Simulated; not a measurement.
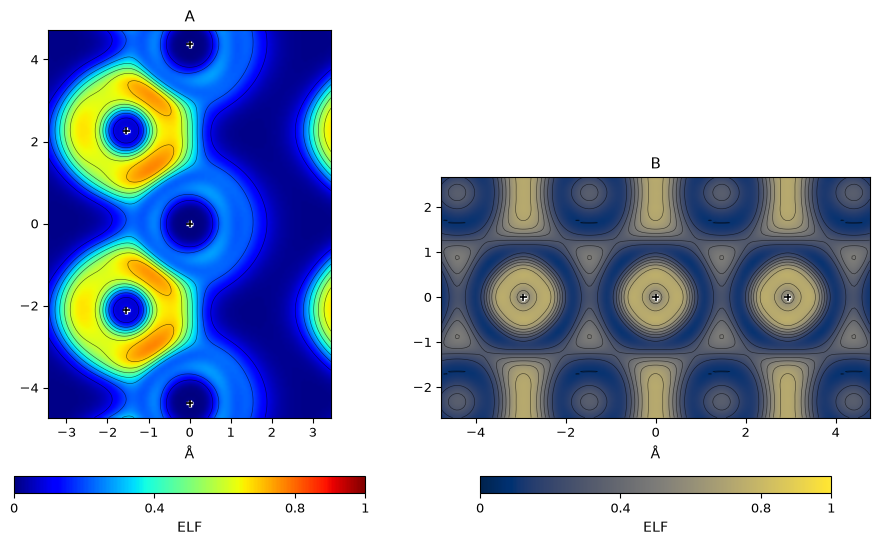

The ELF of 2 systems, each on a plane through atoms (crosses mark nuclei in the plane).

Computed with DFT PBE, scalar-relativistic, plane waves, PAW.

System 1: InAs, the (110) plane of the conventional cell. Space group C2; a point of a scan over the structure, not its minimum; not relaxed (largest force 0.8 eV/Å); PAW files of the earlier set (soft_1).

```cif
data_structure
_symmetry_space_group_name_H-M 'P 1'
_symmetry_Int_Tables_number 1
_cell_length_a 6.1868
_cell_length_b 6.1868
_cell_length_c 6.1868
_cell_angle_alpha 90.000
_cell_angle_beta 90.000
_cell_angle_gamma 90.000
_cell_volume 236.81
loop_
_atom_site_label
_atom_site_type_symbol
_atom_site_fract_x
_atom_site_fract_y
_atom_site_fract_z
_atom_site_occupancy
In1 In 0.24651 0.25320 0.25000 1
In2 In 0.74651 0.75320 0.25000 1
In3 In 0.25349 0.75320 0.75000 1
In4 In 0.75349 0.25320 0.75000 1
As1 As 0.00000 0.48831 0.00000 1
As2 As 0.50000 0.98831 0.00000 1
As3 As 0.00000 0.00189 0.50000 1
As4 As 0.50000 0.50189 0.50000 1
```

System 2: Ti, the (010) plane of the conventional cell. Space group P6₃/mmc; computed without spin polarisation; PAW files of the earlier set (soft_1).

```xyz
2
Lattice="2.9382 0.0000 0.0000 -1.4691 2.5445 0.0000 0.0000 0.0000 4.6505" Properties=species:S:1:pos:R:3 pbc="T T T"
Ti    0.0000    1.6964    1.1626
Ti    1.4691    0.8482    3.4878
```

Match each panel to its system.

Answer. Panel A is system 1, InAs: the plane holds In and As. In–As (2.61 Å): the ELF peaks at about 0.75 between the atoms. Panel B is system 2, Ti: the plane holds Ti. Ti–Ti (2.94 Å): the ELF is about 0.25 at the midpoint; no localised pair shows between them.

Wall time of the runs: PBE cell relaxation (2 atoms), 8 s on 4 threads of Arm Neoverse V2; PBE single point (4 atoms), 1.8 min on 2 threads of Arm Neoverse N1. Launch command of the longer: `dft run input.yaml --threads 2 --pin off --max-ram 4096MiB --backend cpu --events-out ev --progress --plain --runs-dir out`. This isn't a like-for-like benchmark. The hosts were shared with other jobs. The program was a development build.
